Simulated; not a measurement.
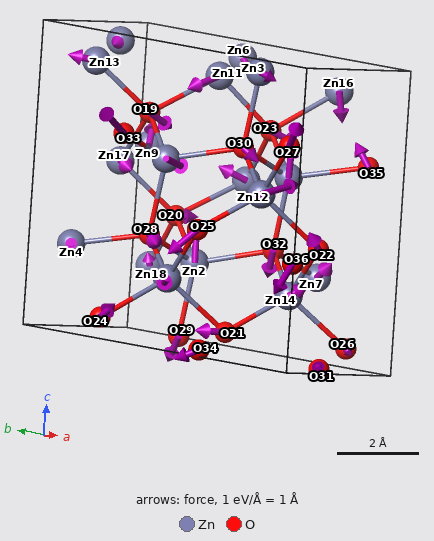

Starting geometry of crystalline ZnO (set up in P1) with the computed forces as purple arrows. The picture is a ball-and-stick view of the cell of the calculation, seen from a free direction.

The calculation used DFT PBE, scalar-relativistic, plane waves, PAW. (plane-wave cutoff 420 eV; k-point mesh 2 × 2 × 2; occupations gaussian; smearing width 0.02 eV; mesh shifted by (0.5, 0.5, 0.5); no spin polarisation; atoms relaxed in a fixed cell; force threshold 0.03 eV/Å; at most 25 steps)

**Is this structure relaxed? If not, where do the atoms go?**

It isn't relaxed: the largest force vector, on an O atom, is 1.56 eV/Å. The atoms end up moving mostly along the starting forces (cosine between the two patterns 0.87). A Zn atom moves most: 0.098 Å along [−2 2 −1]. Largest moves by element: Zn 0.098 Å, O 0.090 Å. The lattice vectors keep their values. Near-neighbour distances that change, for instance: O–Zn 1.880 → 1.996 Å, O–Zn 2.098 → 1.998 Å, O–Zn 1.904 → 1.997 Å, O–Zn 1.924 → 1.997 Å. Among the angles between lasting bonds that change: Zn–O–Zn 103.3° → 108.6°, O–Zn–O 113.7° → 108.8°, Zn–O–Zn 105.6° → 110.2°. The space group (tolerance 0.01 Å) goes from P1 (No. 1) to P6_3mc (No. 186). Over 2 accepted moves (3 points after the start) the energy falls by 21.3 meV per atom. The largest force component goes from 1.4 to 0.019 eV/Å. 1 step only repeated the SCF at the same geometry. The run took 47 s on 8 threads of Arm Neoverse V1 (shared host), peak memory 1.9 GiB.
